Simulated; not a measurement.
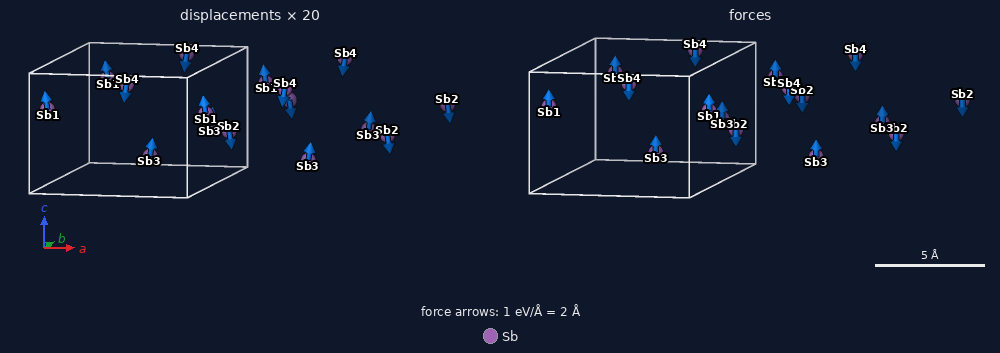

Left: a symmetric starting cell of Sb (made from another compound by putting Sb in place of N), with blue arrows for the displacements applied to it (without the part that the change of the cell carries along). Right: the displaced structure with the computed forces. Besides, the cell is strained by +10.2 % along b, +1.3 % along a, +1.2 % along c (volume +12.9 %). A ball-and-stick model of the cell of the calculation, repeated 2 × 2 × 1 with one cell outlined, seen slightly off an axis.

The calculation used DFT PBE, scalar-relativistic, plane waves, PAW. Set-up: plane-wave cutoff 420 eV; k-point mesh 6 × 4 × 8; occupations gaussian; smearing width 0.1 eV; no spin polarisation.

> Where do the forces point?

Atoms are displaced by 0.05 Å relative to the cell: Sb2 0.05 Å roughly along −c. No relaxation follows. The starting cell wasn't computed here and needn't be at equilibrium, so the pressure needn't be due to the change alone. The space group stays Pnma (No. 62). The pressure is −1.9 GPa (not all of it need come from the change, since the unchanged cell can be under pressure at this level too). The principal stresses (compression positive) are −0.9 GPa along c, −4.9 GPa along a, none along the third axis. The largest forces, 0.44 eV/Å, act on Sb1, Sb2, Sb3 and Sb4; on Sb4 it points along −c. The forces point along the displacements, not back (cosine 0.99).

The PBE single point behind this (4 atoms in its input) needed 59 s of wall time on one thread (processor not recorded). The program was a development build.
